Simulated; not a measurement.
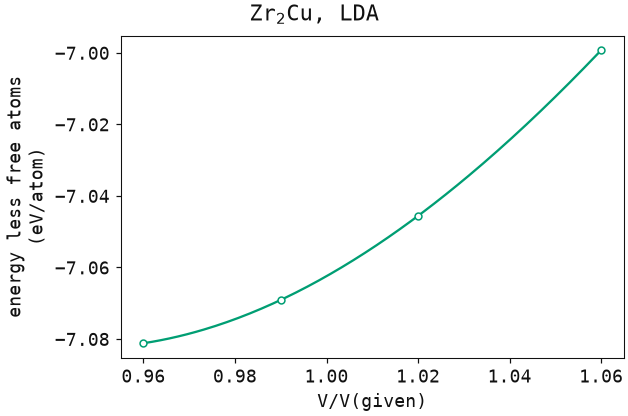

The figure shows the energy less free atoms against V/V(given) for Zr₂Cu, space group I4/mmm (No. 139).

Starting cell:
```cif
data_structure
_symmetry_space_group_name_H-M 'P 1'
_symmetry_Int_Tables_number 1
_cell_length_a 6.0375
_cell_length_b 6.0375
_cell_length_c 6.0375
_cell_angle_alpha 149.064
_cell_angle_beta 149.064
_cell_angle_gamma 44.317
_cell_volume 57.99
loop_
_atom_site_label
_atom_site_type_symbol
_atom_site_fract_x
_atom_site_fract_y
_atom_site_fract_z
_atom_site_occupancy
Zr1 Zr 0.34000 0.34000 0.00000 1
Zr2 Zr 0.66000 0.66000 0.00000 1
Cu1 Cu 0.00000 0.00000 0.00000 1
```

How it was computed, with an electronic-structure code: periodic Kohn-Sham DFT of a crystal at fixed atoms, scaled to the stated factor times the given cell; pressure positive in compression, energy less spherical unpolarised free atoms. Level: LDA.

- method: all-electron LAPW
- relativity: scalar
- k mesh: 14×14×14
- occupations: Fermi–Dirac
- smearing width: 0.05 eV
- basis error target: 1 (meV/atom)
- nucleus: Gaussian

V(given) is 19.33 Å³/atom.

From this curve and the settings, what does the calculation give for the pressure at the same points?

The pressure falls from −1.607 GPa at V/V(given) 0.96 to −11.163 GPa at 1.06.

```
V/V(given)  pressure (GPa)
      0.96          -1.607
      0.99          -4.997
      1.02          -7.911
      1.06         -11.163
```

Keep in mind: the volumes run don't bracket the minimum of the energy, so any equilibrium value is extrapolated; the atomic fractions, and in a volume scan the shape, are frozen while scaling, which makes layered, chain and framework solids too stiff.

Cost: 4 timed runs behind this (inputs of 3 atoms) needed 3.2 to 3.4 min of wall time each, on one thread of Arm Neoverse V1. Launch command: `dft run input.yaml --threads 1 --pin off --max-ram 4096MiB --backend cpu --events-out ev --progress --plain --runs-dir out`. The hosts were shared with other jobs. The program was a development build.
